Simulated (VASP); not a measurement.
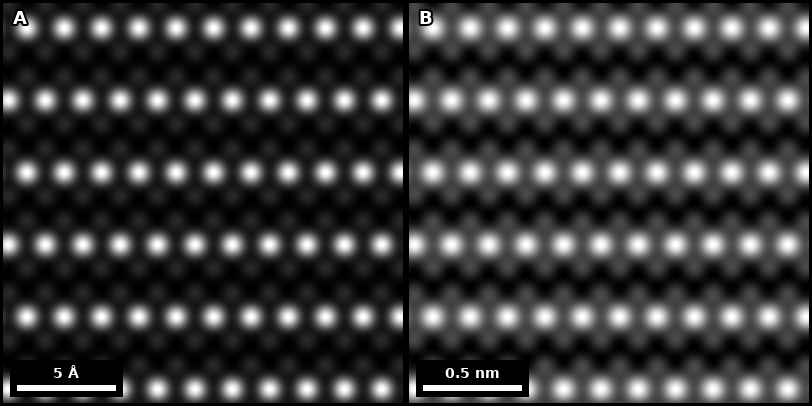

Two simulated images of the same area of ThGa2 (P6/mmm, No. 191) along [201], with a probe of 0.95 Å. One is incoherent Z contrast (Z^1.6 per atom), the other the projected potential of neutral atoms blurred by the probe (iDPC-like, thin sample). Brightness is counted from the darkest point of the image. Model: the geometry relaxed with VASP Kohn-Sham DFT of a periodic cell, SCAN, VASP PAW PBE potentials, recommended in VASP 6.6.1.

**Which panel is which, and how can one tell?**

A is the Z-contrast image and B the potential image. The columns of 1 Ga per repeat reach about 16 % of the brightest peak (1 Th) in A but about 28 % in B, mainly since the potential grows much more slowly with atomic number.

Cost: the SCAN cell relaxation behind this (3 atoms in its input) took 10 min on one MPI rank of Intel Xeon 6975P-C (Granite Rapids). Command: `mpirun -np 1 vasp_std > vasp.out`. The host was shared, so the time is rough.
